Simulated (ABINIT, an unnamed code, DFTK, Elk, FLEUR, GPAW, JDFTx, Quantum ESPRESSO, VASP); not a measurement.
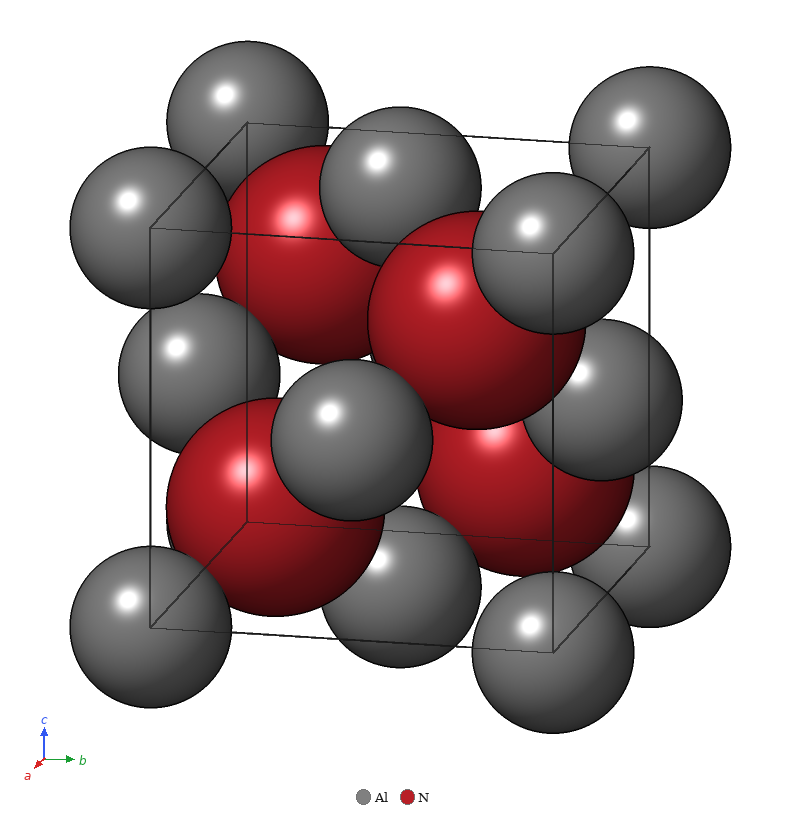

AlN, zinc blende type, space group F-43m (No. 216), a = 4.368 Å, b = 4.368 Å, c = 4.368 Å, α = 90.00°, β = 90.00°, γ = 90.00°. We look at a space-filling model of the crystal slightly off an axis. The frame is the conventional unit cell; atoms at its boundary are shown with their periodic copies. The cell is a structure listed in the Materials Project. Other forms of this composition are known.

One fixed geometry in nine programs or potential sets. Alike in all runs: functional PBE; k mesh 10 × 10 × 10 on the run's cell of 2 atoms; occupations fermi-dirac, width 0.05 eV; no spin polarisation; no spin-orbit coupling. A dash marks a pressure that wasn't computed or isn't reliable.

| program | gap (eV) | pressure (GPa) |
| --- | --- | --- |
| VASP (PBE potentials, release 64 Al, N) | 3.32 | 4.6 |
| DFTK (PseudoDojo 0.4.1 standard) | 3.32 | 4.5 |
| Quantum ESPRESSO (SSSP 1.3 efficiency) | 3.32 | 5.0 |
| ABINIT (JTH PAW PBE v2.0) | 3.30 | 5.3 |
| unnamed code (unnamed-code PAW soft_1) | 3.32 | 4.8 |
| FLEUR (all-electron) | 3.32 | - |
| GPAW (PAW data 1.2.1) | 3.31 | 5.8 |
| Elk (all-electron) | 3.32 | - |
| JDFTx (PseudoDojo 0.5 standard) | ? | ? |

### Estimate the row of JDFTx (PseudoDojo 0.5 standard).

A gap of 3.32 eV and a pressure of 4.5 GPa. The other rows span 3.30 to 3.32 eV and 4.5 to 5.8 GPa.

### Is this cell larger or smaller than the equilibrium cell of this functional?

Smaller: all pressures given are positive (4.5 to 5.8 GPa), so its volume would grow.

Gaps are the least found on the k-mesh, which can miss the band edges. Plane-wave pressures hold the error of each finite cutoff.

The runs:

- VASP: started by `mpirun -np 1 vasp_std > vasp.out`.
- DFTK: started by `julia --threads=1 run.jl`.
- ABINIT: started by `abinit run.abi > log 2>&1`.
- unnamed code: 0.77 s of wall time on 1 thread of an Intel Xeon at 2.3 GHz, started by `dft run input.yaml --threads 1 --pin off --max-ram 3584MiB --backend cpu --events-out ev --progress --plain --runs-dir out`.
- FLEUR: started by `inpgen -f crystal.txt -profile fastHighL; fleur`.
- GPAW: started by `OMP_NUM_THREADS=1 python run.py`.
- Elk: started by `OMP_NUM_THREADS=2 elk`.
- JDFTx: started by `jdftx -c 1 -i AlN.in -o AlN.out`.

Each time is that of a single run on a host shared with other jobs, which can slow it. A time includes anything else that the run computed. The unnamed code was a development build. The version of Quantum ESPRESSO was 7.5.
